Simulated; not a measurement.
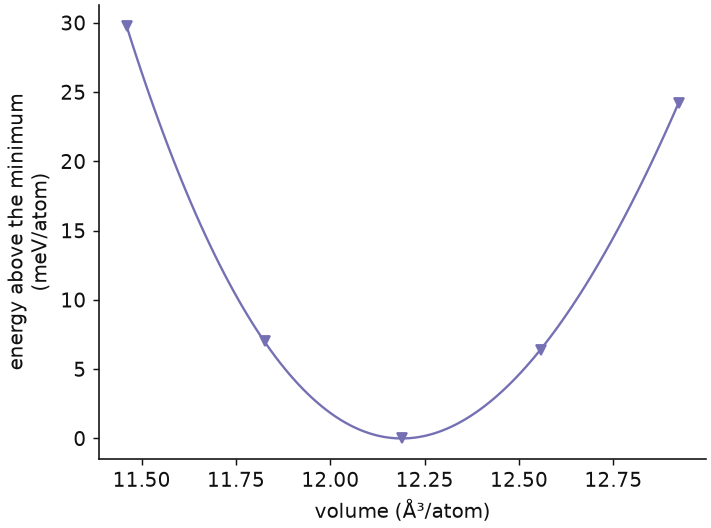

The figure shows the energy above the minimum against volume.

How it was computed, with an electronic-structure code: third-order Birch-Murnaghan fit to density functional energies at scaled volumes of the given relaxed cell, shape and atoms relaxed at each volume (as far as symmetry leaves them free); energies count from the fitted minimum; plane waves with PAW datasets, Γ-centred k mesh. Level: PBEsol, no spin polarisation.

Question: For which of these solids was it computed?
A. MgF₂, P4_2/mnm (No. 136)
B. Zr₂Ir, I4/mcm (No. 140)
C. FeSi₂, P4/mmm (No. 123)
D. Na₂Au, I4/mcm (No. 140)

Answer: C, FeSi₂: energy above the minimum from 0.0 meV/atom to 29.8 meV/atom, V0 12.19 Å³/atom, B0 196 GPa. The others give: Na₂Au, energy above the minimum from 0.0 meV/atom to 35.3 meV/atom, V0 24.55 Å³/atom, B0 26 GPa; Zr₂Ir, energy above the minimum from 0.0 meV/atom to 34.9 meV/atom, V0 19.65 Å³/atom, B0 139 GPa; MgF₂, energy above the minimum from 0.0 meV/atom to 60.9 meV/atom, V0 10.98 Å³/atom, B0 97.2 GPa.

For FeSi₂, limits of the calculation: no spin polarisation, a magnetic state may lie lower.

Wall-clock times with 3 to 6 atoms in the input, where recorded: PBEsol fixed-volume relaxation (22 runs), 5.6 to 84 s each; PBEsol cell relaxation (4 runs), 10 s to 1.7 min each. They ran on 1 to 2 threads of various Arm Neoverse and Intel Xeon processors. The times give a sense of scale, and aren't a controlled comparison. The hosts were shared, and the program was a development build.
